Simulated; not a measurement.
## A series of single points on TiSi

System: TiSi (C2/m, 2 atoms in the cell).
Method: DFT PBEsol, scalar-relativistic, plane waves, PAW, no spin polarisation.

The 7 runs differ only in the geometry, by a strain of the cell at fixed fractional positions. Against run 4, the strain is εxx = −0.02 η, εxz = η and εzz = −0.02 η. The structure derives from a Materials Project entry.

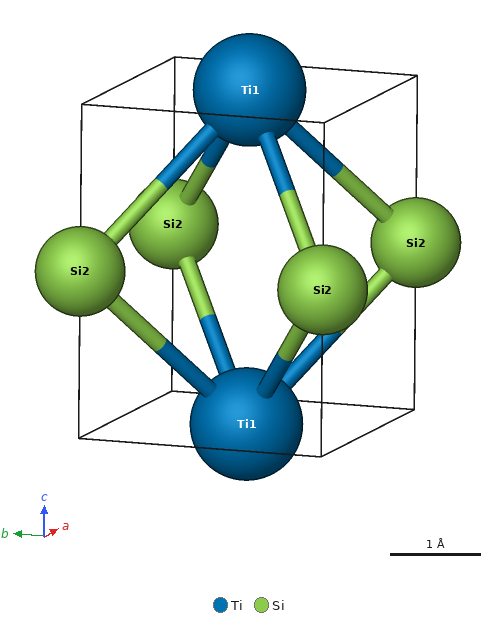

Figure 1. The structure of run 4 (ball-and-stick view of the cell of the calculation, seen at an oblique angle; atoms are numbered from 1 in the order of the input). An atom can appear more than once, as a periodic image.

**Input of run 4**
```yaml
crystal:
  lattice:
    - [1.816178, -2.117624, 0.0340533375]
    - [1.816178, 2.117624, 0.0340533375]
    - [0.0713237625, 0.0, 3.803934]
  atoms:
    - { symbol: Ti, position: [0.5, 0.5, 0.0] }
    - { symbol: Si, position: [0.0, 0.0, 0.5] }
basis:
  ecutwfc: 420
kpoints:
  mp_grid: { grid: [18, 18, 12] }
hamiltonian:
  xc: pbesol
scf:
  occupations: { method: gaussian, width: 0.15 }
output:
  forces: true
  stress: true
  eigenvalues: true
```

Command:
```bash
dft run input.yaml --threads 1 --pin off --max-ram 2560MiB --backend cpu --events-out ev --progress --plain --runs-dir out
```

Lattice vectors (Å) and fractional positions of run 4:
```
   1.816178   -2.117624    0.034053
   1.816178    2.117624    0.034053
   0.071324    0.000000    3.803934
Ti  0.500000  0.500000 -0.000000
Si  0.000000 -0.000000  0.500000
```

Run 3 differs from it as follows:
```diff
-    - [1.816178, -2.117624, 0.0340533375]
-    - [1.816178, 2.117624, 0.0340533375]
-    - [0.0713237625, 0.0, 3.803934]
+    - [1.816178, -2.117624, 0.0113511125]
+    - [1.816178, 2.117624, 0.0113511125]
+    - [0.0237745875, 0.0, 3.803934]
```

**Results, with one run withheld**

| run | strain parameter η (%) | free energy per atom, from the lowest run given (meV) | pressure (GPa) |
| --- | --- | --- | --- |
| 1 | −6.8774 | 58.99 | −1.73 |
| 2 | −4.3765 | 7.43 | −3.67 |
| 3 | −1.2504 | ? | ? |
| 4 | 0.0000 | 0.00 | −3.95 |
| 5 | 1.2504 | 17.02 | −3.31 |
| 6 | 1.8757 | 28.79 | −2.86 |
| 7 | 2.5009 | 42.76 | −2.34 |

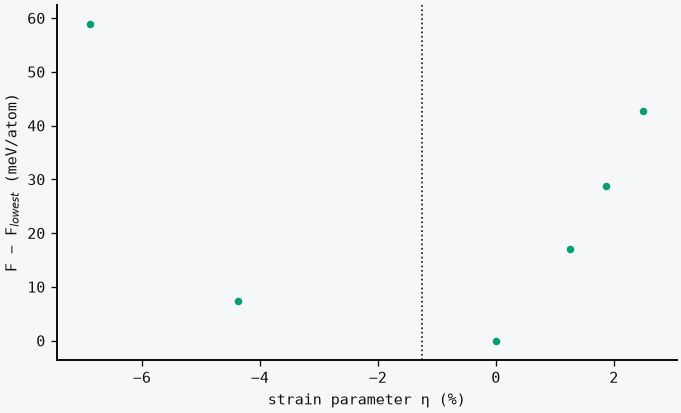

Figure 2. Free energy per atom of the runs given; the dotted line marks run 3.

Estimate the energy of run 3 from the others.

A cubic polynomial in the coordinate, fitted to the 6 runs given, misses them by at most 0.05 meV per atom. With x = η + 0.9378, it reads F = −7.2827 + 5.1443 x + 2.737 x² − 0.0012697 x³ (meV per atom). At run 3 it gives −8.62 meV per atom, and the run itself gives −8.47. The fit has its minimum at η = −1.8770 %.

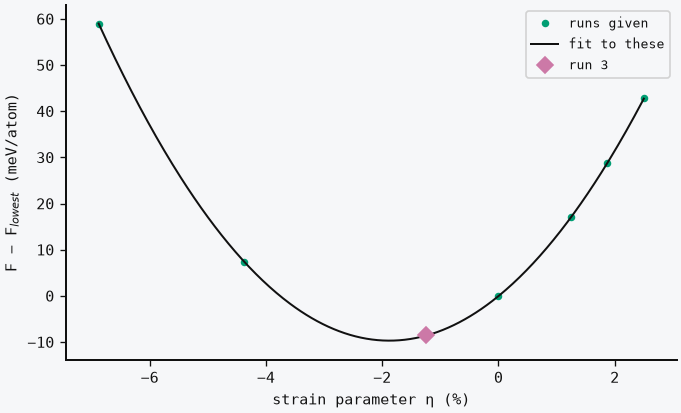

Figure 3. The fit and the withheld run.

**Output, shortened to warnings, some set-up lines, iterations and results (run 3)**
```
Basis set: ecut = 420 eV, 573 PW (Γ), exchange–correlation on 40×40×54 points (8 copies of the dense FFT grid, shifted against one another)
Symmetry: 4 space group operations
k-points: 1037 of 3888
Initial density: superposition of atomic densities (neutral atoms: chi_scale 0, normalization atom), corrected by the library's trained network
[...]
SCF iter   1: F=—  HF=-3096.626942 eV  |F-HF|=—  |Δ(HF+E_count)|=         —  Δρ=6.74e-3  dr2=9.67e-3  ethr=1.77e-3  ⟨swp⟩=5.0  Hψ=66177  notcnv=0
SCF iter   2: F=—  HF=-3096.624507 eV  |F-HF|=—  |Δ(HF+E_count)|=   2.44e-3  Δρ=3.24e-3  dr2=2.28e-3  ethr=6.04e-5  ⟨swp⟩=1.1  Hψ=20969  notcnv=0
SCF iter   3: F=—  HF=-3096.623961 eV  |F-HF|=—  |Δ(HF+E_count)|=   5.46e-4  Δρ=2.44e-4  dr2=9.78e-6  ethr=1.42e-5  ⟨swp⟩=3.0  Hψ=21220  notcnv=0
SCF iter   4: F=—  HF=-3096.623906 eV  |F-HF|=—  |Δ(HF+E_count)|=   5.53e-5  Δρ=4.13e-5  dr2=7.13e-7  ethr=6.12e-8  ⟨swp⟩=2.6  Hψ=19700  notcnv=0
SCF iter   5: F=-3096.623906 eV  HF=-3096.623906 eV  |F-HF|=2.27e-9  |Δ(HF+E_count)|=   1.83e-7  Δρ=1.03e-5  dr2=2.28e-8  ethr=4.45e-9  ⟨swp⟩=2.0  Hψ=16422  notcnv=0
SCF iter   6: F=-3096.623906 eV  HF=-3096.623906 eV  |F-HF|=9.37e-10  |Δ(HF+E_count)|=   4.59e-9  Δρ=2.60e-6  dr2=1.71e-9  ethr=1.43e-10  ⟨swp⟩=1.6  Hψ=38779  notcnv=0
SCF 1 converged in 6 iterations: F = -3096.623906 eV  dr2 = 1.71e-9
SCF converged after 6 iterations
Free energy (F): -3096.623906 eV
Harris-Foulkes:  -3096.623906 eV  (|F-HF|=9.37e-10)
Internal energy: -3096.611120 eV  (E = F + TS)
E sigma→0 (E₀):  -3096.617513 eV
Entropy (-TS):   -0.012786 eV (-6.393 meV/atom)
Fermi energy:    13.263589 eV
--- Per-component energies (eV) ---
  E_band       = -128.821297
  E_kinetic    = 316.391713
  E_local      = -959.439276  (includes V_loc(G=0)·N_el)
  E_nonlocal   = 35.139673
  E_hartree    = 411.915214
  E_xc         = -153.498468
  E_vxc        = -171.144745  (∫ρ·V_xc dr)
  E_paw        = -1521.747898  (= ΣΔE_a)
  E_vpaw       = -173.597705  (= ΣTr[D̂ρ^β])
  E_aug_tail   = 0.000143  (compensation charges beyond the density's cutoff)
  E_ewald      = -1225.543166
  E_core_change = 0.170945  (= ΣΔE_core)
  E_smearing   = -0.012786  (= −TS)
  E_closure    = 0.000000  (closes the sum)
  Σ components = -3096.623906   (vs F -3096.623906, Δ=0.00e0)
--- Forces (eV/Å), atoms counted from 1 ---
  atom   1  Ti    -0.00000000    -0.00000000     0.00000000
  atom   2  Si    -0.00000000     0.00000000     0.00000000
  max |Σ_I F_I| component: 2.67e-29 eV/Å
--- Stress (GPa, compression-positive) ---
       -4.278050      -0.000000      -1.878102
       -0.000000      -4.636137       0.000000
       -1.878101       0.000000      -3.917743
  P = ⅓ Tr σ = -4.2773 GPa (-42.773 kbar)
```

Cost: 7 timed runs behind this (PBEsol single point; inputs of 2 atoms) took 22 to 38 s of wall time each (median 31 s), on one thread of AMD EPYC 7R43 (Zen 3). The hosts were shared with other jobs. The program was a development build.
